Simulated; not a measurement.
Geometry relaxation of Ni (part 1 of 2)

The run: geometry relaxation of Ni (5 atoms in the cell). Method and program: DFT PBE, scalar-relativistic, plane waves, PAW, spin-polarised.

The structure derives from a Materials Project entry. It belongs to a series of runs on one base structure; here: film's bulk on the substrate's plane, third vector and atoms relaxed. Figures and captions count atoms from 1; the log counts them from 0 in places.

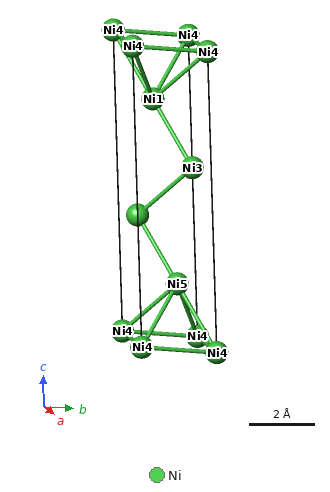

Fig. 1: The input geometry (ball-and-stick view of the reduced cell, seen slightly off an axis; atoms are numbered from 1 in the order of the input). An atom can appear more than once, as a periodic image.

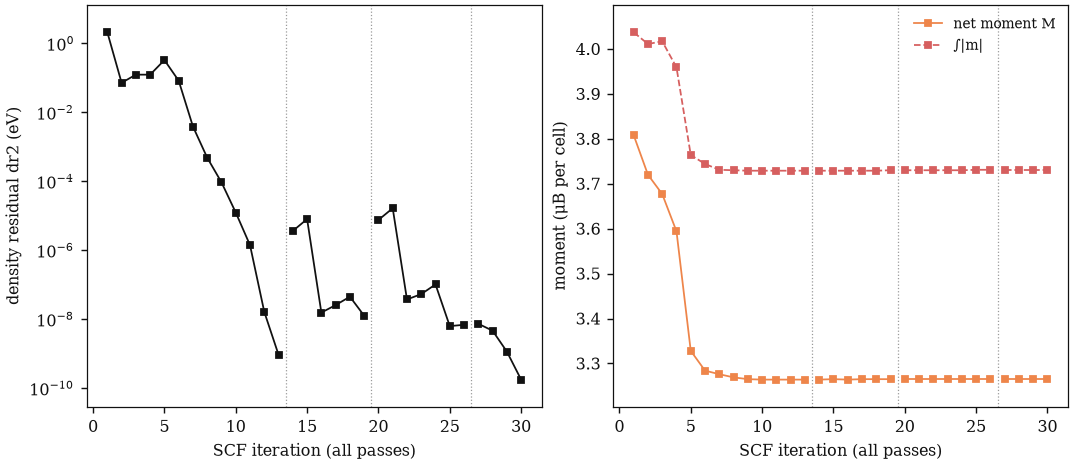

Fig. 2: Convergence of the self-consistent field: density residual dr2 and magnetic moment against the SCF iteration. The dotted lines part the SCF passes of the relaxation: geometry steps, rejected trials and re-solves on a re-selected basis. The passes take 13, 6, 7 and 4 iterations. The net moment goes from 3.8 to 3.3 μB per cell.

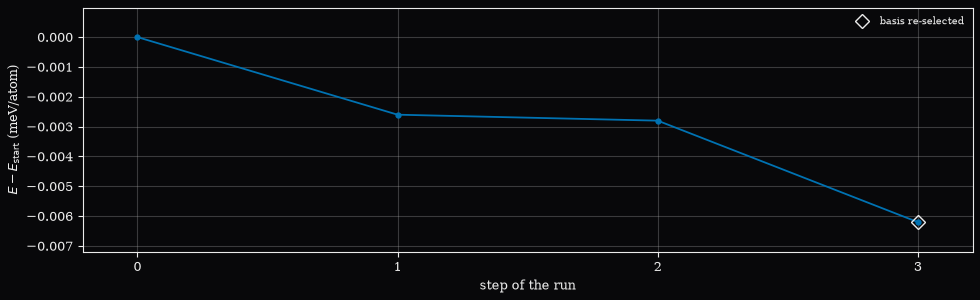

Fig. 3: Progress of the relaxation, step by step (the first geometry is step 0 here and step 1 in the log). After 2 geometry steps the energy has fallen by next to nothing (0.0 meV per atom). All forces vanish by symmetry, so only the cell relaxes. Pressure: −4.10 GPa at the start and −4.26 GPa at the end. The atoms keep their places relative to the cell (all moves are under 0.005 Å). Cell: a = b 2.458 → 2.459 Å (0.0 %), c stays at 9.395 Å. Volume +0.1 %. The space group, which depends on the tolerance, stays Fmmm (No. 69). A last SCF at the same geometry on a re-selected plane-wave basis shifts the energy by next to nothing (0.0 meV per atom).

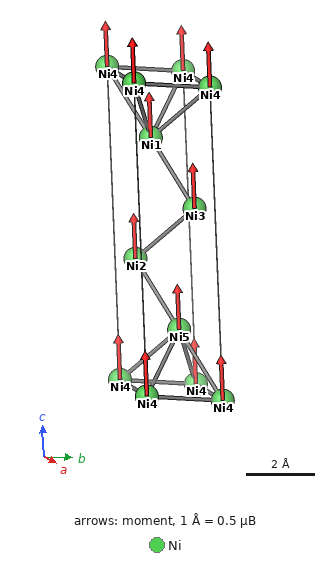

Fig. 4: Magnetic moments of the sites as red arrows (ball-and-stick view of the reduced cell, seen slightly off an axis; atoms are numbered from 1 in the order of the input); small moments hardly show. The run is collinear, so the axis drawn is arbitrary. Site moments: all 5 Ni atoms (0.69 μB). They are counted near the atoms and needn't add up to the moment of the cell.

These pictures come from the run below.

The input:
```yaml
crystal:
  lattice:
    - [3.5566632851, 0.0, 0.0]
    - [-1.7783316425, 9.2404822727, 0.0]
    - [-1.7783316425, 0.0, 1.6969643896]
  atoms:
    - { symbol: Ni, position: [0.4, 0.8, 0.0], spin: 0.75 }
    - { symbol: Ni, position: [0.2, 0.4, 0.0], spin: 0.75 }
    - { symbol: Ni, position: [0.8, 0.6, 0.0], spin: 0.75 }
    - { symbol: Ni, position: [0.0, 0.0, 0.0], spin: 0.75 }
    - { symbol: Ni, position: [0.6, 0.2, 0.0], spin: 0.75 }
basis:
  ecutwfc: 420
kpoints:
  mp_grid: { grid: [10, 4, 20] }
hamiltonian:
  xc: pbe
scf:
  occupations: { method: gaussian, width: 0.1 }
output:
  forces: true
  stress: true
  eigenvalues: true
  populations: true
magnetization:
  spin_polarized: true
relax:
  adjacent_minimum: "off"
  f_tol: 0.01
  max_steps: 50
  cell: { fix: [a, b, gamma], stress_tol: 0.1 }
```

Command:
```bash
dft run input.yaml --threads 8 --pin off --max-ram 28672MiB --backend cpu --events-out ev --progress --plain --runs-dir out
```

Log:
```
Warning: crystal.symmetry: narrowed to the stabiliser of the k-point mesh — unitary ops 40 → 20; excluded 20 operations that carry a point of the 10×4×20 mesh (shift [0, 0, 0]) off the mesh (the run samples exactly the mesh kpoints.mp_grid names, as under crystal.symmetry.detect: false, and its converged state has the mesh's symmetry, not the crystal's; ε∞, the Born charges and the force constants of a linear response (`dielectric:` by the response, `phonons.method: dfpt`) are averaged over those of the crystal's operations that the state keeps within a tolerance, where `mesh_tensors`, `unaveraged_element` or `gamma_mean_max_change_ev_ang2` stands beside them; a row that `dielectric.field_direction` solves alone is averaged likewise, with nothing beside; a Γ-centred mesh of equal divisions is mapped onto itself by every operation and keeps the whole group, as does a half-shifted one under kpoints.further_shifts: images)
Engine: dft, x86_64-unknown-linux-gnu
Pseudopotentials: kind: paw
Pseudopotential: Ni, paw, valence charge 18, recommended cutoff 420 eV (normal), Ni.paw
Functional definition: PBE
  parameter kappa = 0.804
  parameter beta = 0.06672455060314922
  exchange = pbe_x(kappa = kappa, mu = beta*pi^2/3)
  correlation = pbe_c(beta = beta)
Crystal: 5 atoms, lattice volume = 55.771 Å³
Basis set: ecut = 420 eV, 1083 PW (Γ), exchange–correlation on 48×128×36 points (8 copies of the dense FFT grid, shifted against one another)
Bands: 57, of which v1, the nominal top of the filled ones, is band 45 counted from 1 (44 counted from 0)
Symmetry: 20 space group operations
k-points: 232 of 800
Non-local potential: Ni, projectors of the file, l = 0: 3, l = 1: 2, l = 2: 3, l = 3: 1
PAW form: soft (Blöchl's): semilocal exchange-correlation on the pseudo side does not see the compensation charge
PAW one-centre angular grid: Ni, 590 points (default); XC on 64 Gauss nodes
Initial density: superposition of atomic densities (chi_scale 0.1, normalization cell)
Starting moments: Σ|m| = 3.75 μB on 5 of 5 sites
Initial wavefunctions: pseudopotential atomic-orbital guess
Functional: x = pbe(κ = 0.804, μ = 0.2195149727645171), c = pbe(β = 0.06672455060314922)
iter 1 solved again at ethr=2.31e-3 eV; its pass at ethr=3.10e-3 eV (dr2=2.08e0 eV) is discarded
SCF iter   1: F=—  HF=-29194.535073 eV  |F-HF|=—  |Δ(HF+E_count)|=         —  Δρ=6.20e-2 (↑1.71e-2 ↓6.20e-2)  dr2=2.08e0  dr2_m=2.73e-1  M=3.808 μB ∫|m|=4.037 μB  β_m=0.30  ethr=2.31e-3  ⟨swp⟩=1.8  Hψ=111493  notcnv=0
Mixer restart at iter 1: flushing history
preconditioner: auto → Kerker (q_TF=auto, 2.955 Å⁻¹)  [metal: Δε(μ)=0.001 eV  Ē_g=8.731 eV  σ=0.100 eV  W_gap=0.01  n_scr=24 (ndim 8)  ℏωp=35.2 eV  f_vac=0.000  D(μ)=8.74/eV (n_scr^D=134)]
spin=Collinear: Kerker preconditioning applied to the charge; magnetization (m = ρ↑ − ρ↓) channel mixes plain (no charge-response kernel on spin).
SCF iter   2: F=—  HF=-29194.492814 eV  |F-HF|=—  |Δ(HF+E_count)|=   4.23e-2  Δρ=2.42e-2 (↑2.42e-2 ↓1.55e-2)  dr2=7.14e-2  dr2_m=1.32e-1  M=3.720 μB ∫|m|=4.011 μB  β_m=0.31  ethr=2.31e-3  ⟨swp⟩=2.1  Hψ=40891  notcnv=0
SCF iter   3: F=—  HF=-29195.980369 eV  |F-HF|=—  |Δ(HF+E_count)|=         —  Δρ=2.24e-2 (↑2.24e-2 ↓9.50e-3)  dr2=1.23e-1  dr2_m=6.58e-2  M=3.677 μB ∫|m|=4.017 μB  β_m=0.31  ethr=7.94e-5  ⟨swp⟩=2.0  Hψ=45629  notcnv=0  defer=1587
SCF iter   4: F=—  HF=-29196.860337 eV  |F-HF|=—  |Δ(HF+E_count)|=   8.80e-1  Δρ=1.70e-2 (↑1.70e-2 ↓8.48e-3)  dr2=1.23e-1  dr2_m=2.41e-2  M=3.594 μB ∫|m|=3.959 μB  β_m=0.65  ethr=7.94e-5  ⟨swp⟩=2.0  Hψ=40734  notcnv=0  defer=1596
SCF iter   5: F=—  HF=-29198.390630 eV  |F-HF|=—  |Δ(HF+E_count)|=    1.53e0  Δρ=1.91e-2 (↑1.24e-2 ↓1.91e-2)  dr2=3.26e-1  dr2_m=8.02e-3  M=3.328 μB ∫|m|=3.764 μB  β_m=0.43  ethr=7.94e-5  ⟨swp⟩=2.0  Hψ=43666  notcnv=0  defer=1746
SCF iter   6: F=-29198.448414 eV  HF=-29198.581242 eV  |F-HF|=1.33e-1  |Δ(HF+E_count)|=   1.91e-1  Δρ=1.02e-2 (↑1.02e-2 ↓9.88e-3)  dr2=8.22e-2  dr2_m=3.74e-5  M=3.284 μB ∫|m|=3.744 μB  β_m=0.58  ethr=7.94e-5  ⟨swp⟩=2.4  Hψ=52986  notcnv=0  defer=1756
SCF iter   7: F=-29198.533813 eV  HF=-29198.530685 eV  |F-HF|=3.13e-3  |Δ(HF+E_count)|=   5.06e-2  Δρ=1.45e-3 (↑1.45e-3 ↓1.38e-3)  dr2=3.85e-3  dr2_m=4.39e-5  M=3.276 μB ∫|m|=3.731 μB  β_m=0.79  ethr=7.94e-5  ⟨swp⟩=2.1  Hψ=48697  notcnv=0  defer=1826
SCF iter   8: F=-29198.535449 eV  HF=-29198.535176 eV  |F-HF|=2.73e-4  |Δ(HF+E_count)|=   4.49e-3  Δρ=6.22e-4 (↑4.11e-4 ↓6.22e-4)  dr2=4.79e-4  dr2_m=2.05e-5  M=3.269 μB ∫|m|=3.730 μB  β_m=0.90  ethr=4.27e-6  ⟨swp⟩=2.0  Hψ=37036  notcnv=0  defer=1826
SCF iter   9: F=-29198.535608 eV  HF=-29198.535635 eV  |F-HF|=2.71e-5  |Δ(HF+E_count)|=   4.60e-4  Δρ=3.40e-4 (↑1.70e-4 ↓3.40e-4)  dr2=9.24e-5  dr2_m=4.94e-6  M=3.265 μB ∫|m|=3.729 μB  β_m=0.95  ethr=5.32e-7  ⟨swp⟩=2.0  Hψ=35311  notcnv=0  defer=1826
SCF iter  10: F=-29198.535642 eV  HF=-29198.535647 eV  |F-HF|=4.67e-6  |Δ(HF+E_count)|=   1.13e-5  Δρ=1.38e-4 (↑5.72e-5 ↓1.38e-4)  dr2=1.23e-5  dr2_m=1.05e-6  M=3.264 μB ∫|m|=3.729 μB  β_m=0.97  ethr=1.03e-7  ⟨swp⟩=2.0  Hψ=37668  notcnv=0  defer=1826
SCF iter  11: F=-29198.535648 eV  HF=-29198.535648 eV  |F-HF|=8.66e-7  |Δ(HF+E_count)|=   1.80e-6  Δρ=4.57e-5 (↑2.12e-5 ↓4.57e-5)  dr2=1.39e-6  dr2_m=9.04e-8  M=3.264 μB ∫|m|=3.729 μB  β_m=0.99  ethr=1.37e-8  ⟨swp⟩=2.0  Hψ=32642  notcnv=0  defer=1826
SCF iter  12: F=-29198.535648 eV  HF=-29198.535648 eV  |F-HF|=8.64e-9  |Δ(HF+E_count)|=   9.65e-8  Δρ=4.65e-6 (↑2.35e-6 ↓4.65e-6)  dr2=1.61e-8  dr2_m=8.32e-10  M=3.264 μB ∫|m|=3.729 μB  β_m=0.99  ethr=1.54e-9  ⟨swp⟩=2.0  Hψ=34693  notcnv=0  defer=1826
SCF iter  13: F=-29198.535648 eV  HF=-29198.535648 eV  |F-HF|=5.38e-10  |Δ(HF+E_count)|=   1.26e-9  Δρ=1.10e-6 (↑4.79e-7 ↓1.10e-6)  dr2=9.18e-10  dr2_m=6.81e-11  M=3.264 μB ∫|m|=3.729 μB  ethr=1.79e-11  ⟨swp⟩=7.1  Hψ=114185  notcnv=0
at 1 of the mixer's solves, the last at iteration 5, it left a direction of its history that read negative out of its fit and stepped the other way along it
SCF 1 converged in 13 iterations: F = -29198.535648 eV  dr2 = 9.18e-10
  greatest PAW one-centre occupation: 1.001 electrons in one spin orbital (limit 2), on the Ni atom at site 4 (counted from 0), in its partial waves of l = 1
relax step   1: F+E_penalty+E_count = -29198.53564837 eV  Δ(F+E_penalty+E_count) = +0.000e0 eV  max|allowed force component| = 1.035e-26 eV/Å  Δτ_max = 0.0000 Å  P = -4.101 GPa  Ω = 55.771 Å³  fix = [a, b, gamma]  reactions: a -3.266, b -9.239 GPa; gamma +1.717 GPa/rad  (13 SCF iters, dr2 threshold 1.00e-7 eV, accepted)
Crystal: 5 atoms, lattice volume = 55.790 Å³
Initial density: handed on by an earlier stage of this run
Starting moments: Σ|m| = 3.75 μB on 5 of 5 sites; this step starts from the density that it was given
Initial wavefunctions: those handed on with the density
iter 1 solved again at ethr=4.83e-9 eV; its pass at ethr=3.10e-3 eV (dr2=4.34e-6 eV) is discarded
SCF iter   1: F=—  HF=-29198.535661 eV  |F-HF|=—  |Δ(HF+E_count)|=         —  Δρ=5.88e-5 (↑4.76e-5 ↓5.88e-5)  dr2=3.60e-6  dr2_m=2.91e-8  M=3.264 μB ∫|m|=3.729 μB  β_m=0.65  ethr=4.83e-9  ⟨swp⟩=2.0  Hψ=97735  notcnv=0
preconditioner: auto → none  [metal: Δε(μ)=0.000 eV  Ē_g=9.397 eV  σ=0.100 eV  W_gap=0.00  n_scr=4 (ndim 8)  ℏωp=35.2 eV  f_vac=0.000  D(μ)=9.13/eV (n_scr^D=140)]
SCF iter   2: F=—  HF=-29198.535663 eV  |F-HF|=—  |Δ(HF+E_count)|=   1.45e-6  Δρ=8.96e-5 (↑7.63e-5 ↓8.96e-5)  dr2=7.95e-6  dr2_m=3.20e-8  M=3.265 μB ∫|m|=3.729 μB  β_m=0.30  ethr=4.01e-9  ⟨swp⟩=2.0  Hψ=47468  notcnv=0
SCF iter   3: F=—  HF=-29198.535660 eV  |F-HF|=—  |Δ(HF+E_count)|=   2.55e-6  Δρ=1.02e-5 (↑5.00e-6 ↓1.02e-5)  dr2=1.54e-8  dr2_m=9.63e-9  M=3.264 μB ∫|m|=3.729 μB  β_m=0.53  ethr=4.01e-9  ⟨swp⟩=2.6  Hψ=47694  notcnv=0
SCF iter   4: F=—  HF=-29198.535661 eV  |F-HF|=—  |Δ(HF+E_count)|=   4.51e-7  Δρ=9.22e-6 (↑1.91e-6 ↓9.22e-6)  dr2=2.54e-8  dr2_m=1.30e-8  M=3.265 μB ∫|m|=3.729 μB  β_m=0.77  ethr=1.71e-11  ⟨swp⟩=2.0  Hψ=47943  notcnv=0
SCF iter   5: F=—  HF=-29198.535661 eV  |F-HF|=—  |Δ(HF+E_count)|=   1.89e-7  Δρ=9.66e-6 (↑2.74e-6 ↓9.66e-6)  dr2=4.45e-8  dr2_m=7.06e-9  M=3.265 μB ∫|m|=3.729 μB  β_m=0.79  ethr=1.71e-11  ⟨swp⟩=2.0  Hψ=36659  notcnv=0
SCF iter   6: F=-29198.535661 eV  HF=-29198.535661 eV  |F-HF|=1.14e-8  |Δ(HF+E_count)|=   8.62e-8  Δρ=5.62e-6 (↑1.65e-6 ↓5.62e-6)  dr2=1.25e-8  dr2_m=2.28e-9  M=3.265 μB ∫|m|=3.730 μB  ethr=1.71e-11  ⟨swp⟩=2.0  Hψ=92608  notcnv=0
SCF 2 converged in 6 iterations: F = -29198.535661 eV  dr2 = 1.25e-8
relax step   2: F+E_penalty+E_count = -29198.53566085 eV  Δ(F+E_penalty+E_count) = -1.248e-5 eV  max|allowed force component| = 3.476e-26 eV/Å  Δτ_max = 0.0000 Å  P = -4.164 GPa  Ω = 55.790 Å³  energy of the carried Pulay correction = -6.811e-6 eV  fix = [a, b, gamma]  reactions: a -3.326, b -9.286 GPa; gamma +1.725 GPa/rad  (6 SCF iters, dr2 threshold 1.03e-7 eV, accepted)
Crystal: 5 atoms, lattice volume = 55.818 Å³
iter 1 solved again at ethr=1.01e-8 eV; its pass at ethr=3.10e-3 eV (dr2=9.11e-6 eV) is discarded
```

The PBE cell relaxation behind this (5 atoms in its input) took 78 s of wall time on 8 threads of Intel Xeon Platinum 8259CL (Skylake/Cascade Lake), with a peak memory of 1.4 GiB. The host was shared with other jobs. The program was a development build.
